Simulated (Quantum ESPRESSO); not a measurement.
## A series of single points on SiC

System: SiC (12 atoms in the cell).
Method: Kohn-Sham DFT of a periodic cell, PBE, SSSP 1.3 efficiency PBE, no spin polarisation (Quantum ESPRESSO 7.5).

The 7 runs differ only in the geometry, by an even scaling of the cell at fixed fractional positions. The structure derives from an entry of the Crystallography Open Database.

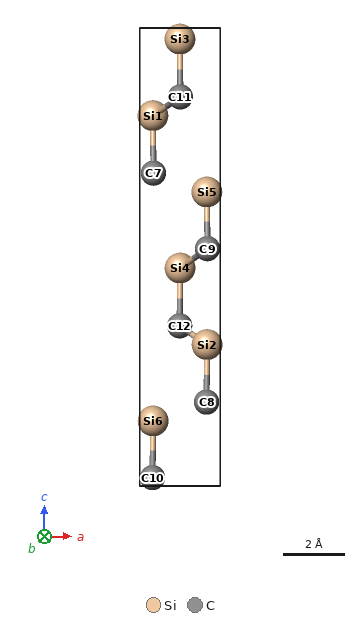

Figure 1. The structure of run 4 (ball-and-stick view of the cell of the calculation, along the b axis; atoms are numbered from 1 in the order of the input).

### Input of run 4
```
&CONTROL
  calculation = 'scf'
  prefix = 'pwscf'
  outdir = './tmp'
  pseudo_dir = './pseudo'
  tprnfor = .true.
  tstress = .true.
  disk_io = 'nowf'
/
&SYSTEM
  ibrav = 0
  nat = 12
  ntyp = 2
  ecutwfc = 55
  ecutrho = 440
  nbnd = 33
  occupations = 'smearing'
  smearing = 'fd'
  degauss = 0.00367493
/
&ELECTRONS
  conv_thr = 2.4d-09
  electron_maxstep = 120
  mixing_beta = 0.5
/
ATOMIC_SPECIES
Si    28.0850 Si.pbe-n-rrkjus_psl.1.0.0.UPF
C     12.0110 C.pbe-n-kjpaw_psl.1.0.0.UPF
CELL_PARAMETERS angstrom
   1.5389000000   -2.6675000000    0.0000000000
   1.5389000000    2.6675000000    0.0000000000
   0.0000000000    0.0000000000   15.1219000000
ATOMIC_POSITIONS crystal
Si     0.1643000000    0.8357000000    0.8087600000
Si     0.8357000000    0.1643000000    0.3087600000
Si     0.4993000000    0.5007000000    0.9759000000
Si     0.5007000000    0.4993000000    0.4759000000
Si     0.8327000000    0.1673000000    0.6420000000
Si     0.1673000000    0.8327000000    0.1420000000
C      0.1710000000    0.8290000000    0.6832000000
C      0.8290000000    0.1710000000    0.1832000000
C      0.8400000000    0.1600000000    0.5183000000
C      0.1600000000    0.8400000000    0.0183000000
C      0.5040000000    0.4960000000    0.8497000000
C      0.4960000000    0.5040000000    0.3497000000
K_POINTS automatic
10 10 2 0 0 0
```

Command:
```bash
OMP_NUM_THREADS=2 pw.x -in pw.in > pw.out
```

Run 2 differs from it as follows:
```diff
-   1.5389000000   -2.6675000000    0.0000000000
-   1.5389000000    2.6675000000    0.0000000000
-   0.0000000000    0.0000000000   15.1219000000
+   1.5181015045   -2.6314482833    0.0000000000
+   1.5181015045    2.6314482833    0.0000000000
+   0.0000000000    0.0000000000   14.9175249467
```

### Results, with one run withheld

```csv
run,volume per atom (Å³),"free energy per atom, from the lowest run given (meV)",pressure (GPa),gap on the mesh (eV)
1,9.725,45.19,19.40,1.86
2,9.932,?,?,?
3,10.139,9.61,8.34,1.87
4,10.346,1.86,3.57,1.88
5,10.553,0.00,−0.76,1.88
6,10.760,3.46,−4.69,1.89
7,10.967,11.76,−8.25,1.89
```

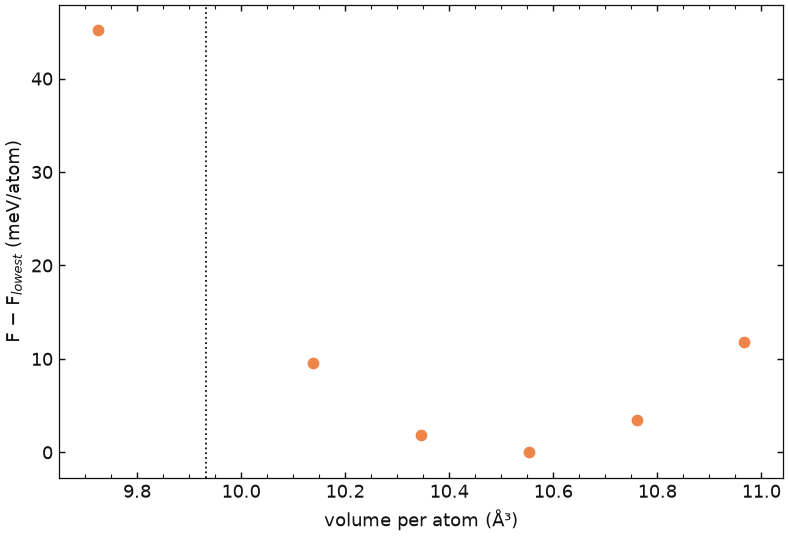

Figure 2. Free energy per atom of the runs given; the dotted line marks run 2.

What should run 2 give?

A cubic polynomial in V^(−2/3) (the Birch–Murnaghan form), fitted to the 6 runs given, misses them by at most 0.01 meV per atom. With x = V^(−2/3) − 0.20986 Å⁻², it reads F = 0.80812 + 1131.4 x + 3.6204e+05 x² − 61869 x³ (meV per atom). At run 2 it gives 23.83 meV per atom, and the run itself gives 23.83. The slope of the fit gives a pressure −dF/dV of 13.68 GPa there, and the run prints 13.60 GPa. The two needn't agree exactly: the fit is approximate, and the printed stress carries an error of its own. The fit has its minimum at 10.519 Å³ per atom, where V d²F/dV² gives 213 GPa. Cell shape and fractional positions are held, so this is the stiffness under even scaling; the relaxed bulk modulus wasn't computed. The gap on the mesh goes, without turning, from 1.86 eV in run 1 to 1.89 eV in run 7; run 2 has 1.86 eV. These are gaps of this functional on this mesh, which can miss the band edges; they aren't the measured gap.

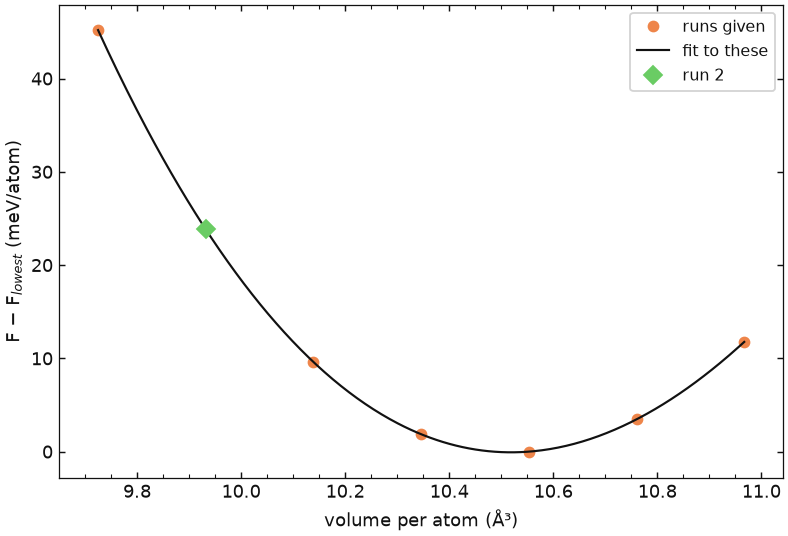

Figure 3. The fit and the withheld run.

### Some lines of the output (run 2)
```
[...]
     total energy              =    -179.32997566 Ry
     total energy              =    -179.33404885 Ry
     total energy              =    -179.33362460 Ry
     total energy              =    -179.33413801 Ry
     total energy              =    -179.33415364 Ry
     total energy              =    -179.33415378 Ry
     total energy              =    -179.33415413 Ry
     total energy              =    -179.33415427 Ry
     total energy              =    -179.33415429 Ry
     the Fermi energy is    11.0626 ev
!    total energy              =    -179.33415429 Ry
     The total energy is F=E-TS. E is the sum of the following terms:
     Computing stress (Cartesian axis) and pressure
          total   stress  (Ry/bohr**3)                   (kbar)     P=      136.02
```

Timing: 7 timed runs behind this (PBE single point; inputs of 12 atoms) needed 3.6 to 4.2 min of wall time each (median 3.7 min), on 2 threads of Intel Xeon 6975P-C (Granite Rapids). The hosts were shared with other jobs.
